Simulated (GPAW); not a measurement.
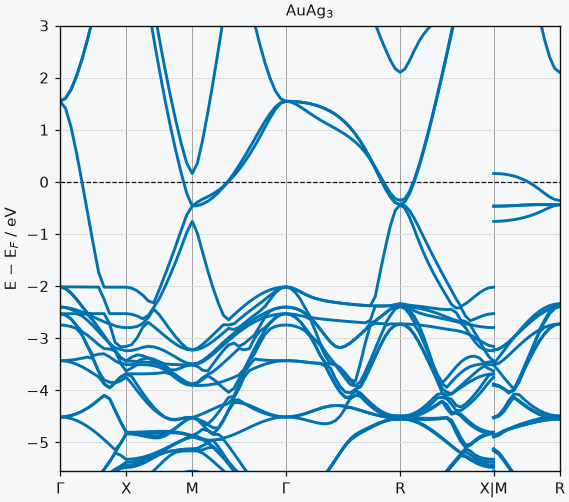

Band structure. Energies are counted from the Fermi level.

System: AuAg₃, space group Pm-3m (No. 221), 4 atoms in the cell; cubic a = 4.111 Å.

Level of theory: PBEsol, PAW data sets generated in the run's folder for this functional, no spin polarisation, no spin-orbit coupling, 7×7×7 k mesh, 600 eV cutoff, Fermi-Dirac smearing of 0.05 eV; code GPAW.

### Metal, semiconductor or insulator?

A metal: 3 bands cross the Fermi level along this path.

### On which lines of the path do bands cross the Fermi level?

Bands cross the Fermi level on every line of the path.

Spin-orbit coupling is left out, which matters for Au. The cell is at −4 GPa in this functional. The cell comes from a database of computed structures, and whether it is the stable form of this composition wasn't checked.

Timing: the PBEsol band structure behind this (4 atoms in its input) took 3.2 min on one thread of Intel Xeon Platinum 8259CL (Skylake/Cascade Lake). The host was shared with other jobs.
